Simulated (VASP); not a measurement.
The cell of KNiF$_{3}$ (Pm-3m, No. 221). The cell is taken from an entry of the Crystallography Open Database, as set up for an electronic-structure calculation.

```
Ni K F
1.0
     4.00000    0.00000    0.00000
     0.00000    4.00000    0.00000
     0.00000    0.00000    4.00000
Ni K F
1 1 3
Direct
  0.50000 0.50000 0.50000
  0.00000 0.00000 0.00000
  0.50000 0.00000 0.50000
  0.00000 0.50000 0.50000
  0.50000 0.50000 0.00000
```

At each point the valence sum V of a K+ ion is computed from the anions within 5 Å (s = exp((R0 − d)/b), R0 fitted to published crystal structures with b = 0.37 Å; R0: K+–F 1.971 Å). Points too close to the other cations are excluded (2.7 Å from Ni). The other K+ ions are ignored. This is an empirical screen for pathways, not an energy calculation.

### Along which directions could K+ move by this screen (counting the regions that come within 0.6 Å of a K site)?

No path opens below 0.7 v.u. These are grid estimates, good to about 0.1 v.u.

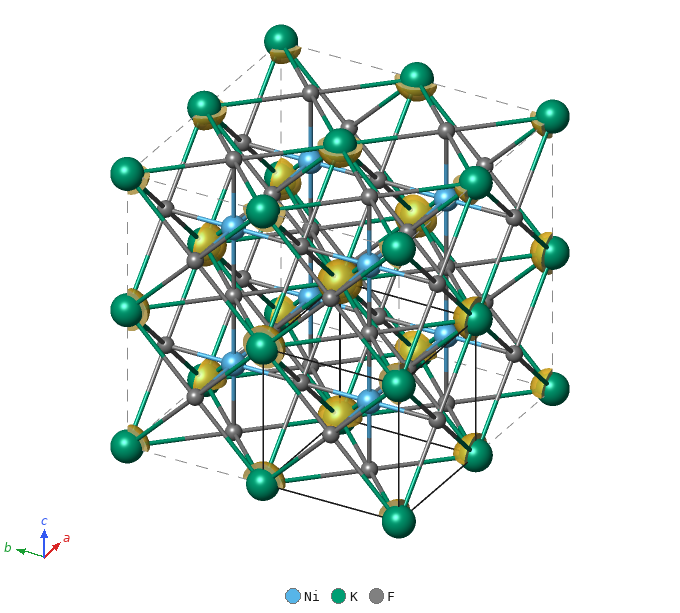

Bond-valence mismatch map for K+ in KNiF3 in space group Pm-3m: the yellow surface encloses the points where |V − 1| < 0.6 v.u. (2×2×2 cells, view from a free direction). Pale faces close the region where the drawn box cuts it.

### What is the valence sum at the K sites themselves?

1.19 v.u., against the formal 1.

The PBE single point behind this (5 atoms in its input) took 1.9 min of wall time on one MPI rank of AMD EPYC 7R43 (Zen 3). The command was `mpirun -np 1 vasp_std > vasp.out`. The host was shared with other jobs, which can slow a run.
